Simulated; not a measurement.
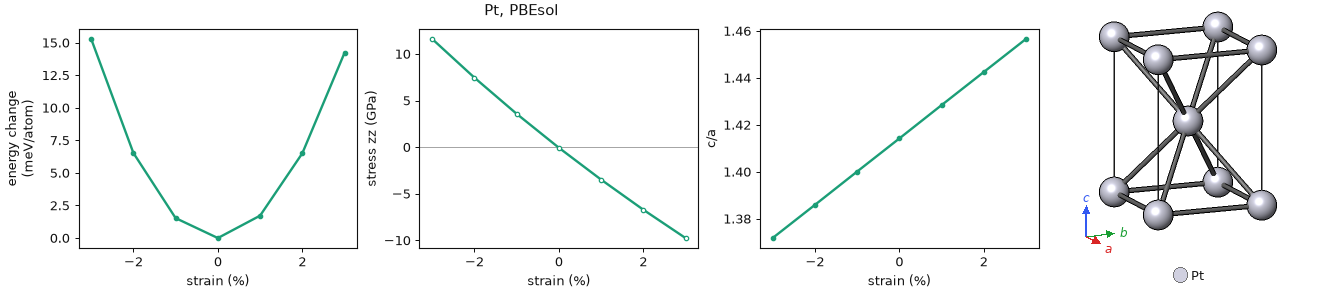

Method: energy, stress and cell of a relaxed crystal along a series of strains, atoms and what the cell freedom names relaxed within the symmetry; stress is positive in compression; plane waves with PAW datasets, Γ-centred k mesh; energies extrapolated to zero smearing. Level: PBEsol, no spin polarisation.

- wave cutoff: 420 eV
- k mesh: 18×18×14
- occupations: Gaussian
- smearing width: 0.1 eV
- strain kind: stretch along c with a and b held
- cell freedom: cell held, only c stretched

Cell as given: a = 2.770 Å, b = 2.770 Å, c = 3.918 Å, α = 90.00°, β = 90.00°, γ = 90.00°; 2 atoms.

Caption: Energy change, stress zz and c/a against strain for Pt, space group Fm-3m (No. 225). The cell is drawn beside the plot.

The energy rises on both sides of the starting structure, which is therefore the lowest of these points. The energy change is 15.29 meV/atom at strain −3 % and 14.23 meV/atom at 3 %; the lowest computed point is at strain 0 % (0.00 meV/atom), and no other minimum shows. The stress zz falls from 11.61 GPa at strain −3 % to −9.75 GPa at 3 %, and changes sign near 0 %. The c/a rises from 1.3718 at strain −3 % to 1.4566 at 3 %. The solid is metallic at every point.

Time and hardware: 7 timed runs behind this (PBEsol single point; inputs of 2 atoms) needed 9.6 to 14 s of wall time each (median 12 s), on one thread of Arm Neoverse V2 or Intel Xeon Platinum 8259CL (Skylake/Cascade Lake). The hosts were shared, so the times are rough. The program was a development build.
